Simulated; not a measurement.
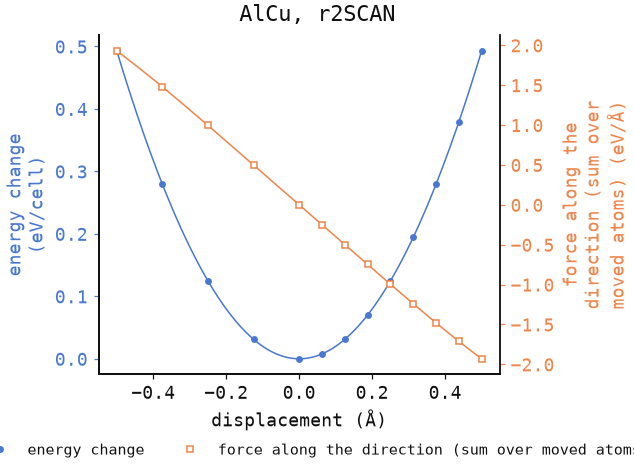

The plot gives the computed energy change and force along the direction (sum over moved atoms) against displacement for AlCu, space group Pm-3m (No. 221).

The given structure:
```yaml
crystal:
  lattice:
    - [2.99751, 0.00000, 0.00000]
    - [0.00000, 2.99751, 0.00000]
    - [0.00000, 0.00000, 2.99751]
  atoms:
    - { symbol: Al, position: [0.00000, 0.00000, 0.00000] }
    - { symbol: Cu, position: [0.50000, 0.50000, 0.50000] }
```

Computed with an electronic-structure code: all atoms of one element of a crystal moved along a line, all else fixed, by plane-wave density functional theory with PAW datasets, free energies less that of the undisturbed cell; scalar-relativistic. Level: r2SCAN, no spin polarisation.

- wave cutoff: 500 eV
- k mesh: 16×16×16
- occupations: Gaussian
- smearing width: 0.15 eV
- k shift: (0, 0, 0) (mesh steps)
- start: as given
- moved element: Al
- direction: (−1, 0, 0) (Cartesian unit vector)

The points at displacement −0.375, −0.125, 0.25 and 0.5 follow from computed ones by symmetry.

Is the given structure stable along this path?

Answer. Yes: the energy rises on both sides of the starting structure, which is therefore a minimum along this path.

What does the force along the direction (sum over moved atoms) do across the range?

Answer. It falls from 1.93 eV/Å at displacement −0.5000 Å to −1.93 eV/Å at 0.5000 Å, and changes sign near 0.00 Å.

What does the calculation give for the harmonic force constant k (E = k x²/2 near the start)?

Answer. 3.99 eV/Å².

Note: reference crystal is not relaxed.

Time and hardware: 9 of the runs behind this (r2SCAN single point; inputs of 2 atoms) took 22 to 72 s of wall time each (median 53 s), on one thread of AMD EPYC (Zen 3). Launch command: `dft run input.yaml --threads 1 --pin off --max-ram 2560MiB --backend cpu --events-out ev --progress --plain --runs-dir out`. The hosts were shared, and the program was a development build.
